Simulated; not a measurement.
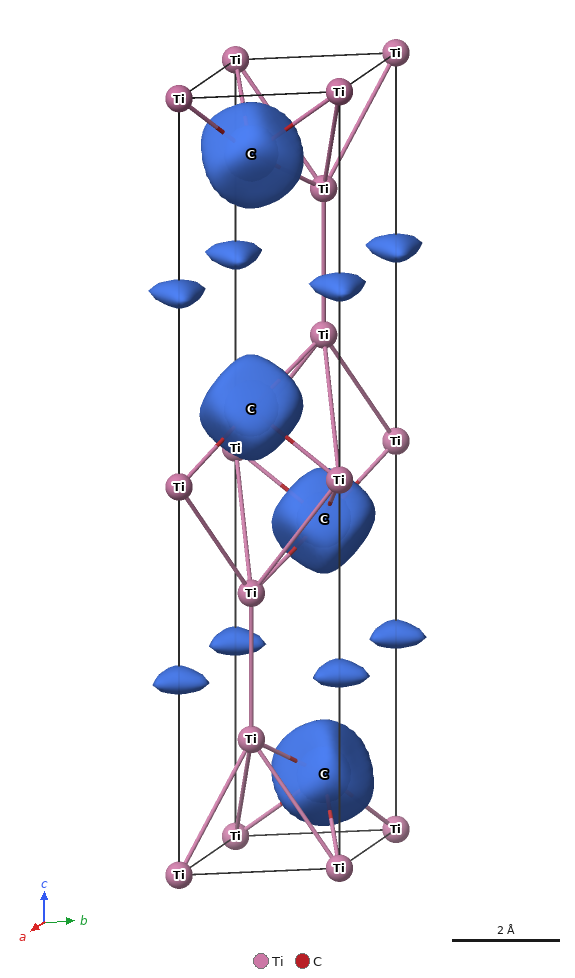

*Ti3C2. Isosurface of the electron localisation function at 0.7 (blue), seen slightly off an axis. Core shells and regions of very low density are left out. Sticks mark near contacts.*

Space group P-3m1; a cell that goes back to a database of computed crystals (as listed there, or changed since), not necessarily the ambient phase; not relaxed (largest force 1.5 eV/Å); computed without spin polarisation.

All numbers below come from DFT r2SCAN, scalar-relativistic, plane waves, PAW.

```xyz
10
Lattice="3.0640 0.0000 0.0000 -1.5320 2.6535 0.0000 0.0000 0.0000 15.1185" Properties=species:S:1:pos:R:3 pbc="T T T"
Ti    0.0000    1.7690   12.7738
Ti    1.5320    0.8845    5.1929
Ti    1.5320    0.8845    2.3447
Ti    0.0000    1.7690    9.9256
Ti    0.0000    0.0000    0.0000
Ti    0.0000    0.0000    7.5593
C     1.5320    0.8845   13.7458
C     0.0000    1.7690    6.3365
C     1.5320    0.8845    8.7820
C     0.0000    1.7690    1.3728
```

### What do the ELF domains correspond to?

The ELF exceeds this value in four regions wrapped around C (the valence shell of each) and two pockets between the atoms, centred on no nucleus (multi-centre or interstitial), counted in one cell of 10 atoms. Regions shared between cells count once. Profiles from the grid: Ti–C (2.02 Å): the ELF peaks at about 0.80 in the valence shell of C, 0.7 Å from its nucleus, and is about 0.30 at the midpoint. Ti–Ti (2.85 Å): the ELF is about 0.05 at the midpoint (no shared electron pair shows on this line).

### Does the calculation give a band gap?

It is gapless in this calculation (a metal or semimetal).

The r2SCAN single point behind this (10 atoms in its input) needed 27 s of wall time on 2 threads of AMD EPYC 7R43 (Zen 3), with a peak memory of 0.99 GiB. Command: `dft run input.yaml --threads 2 --pin off --max-ram 5120MiB --backend cpu --events-out ev --progress --plain --runs-dir out`. The host was shared with other jobs. The program was a development build.
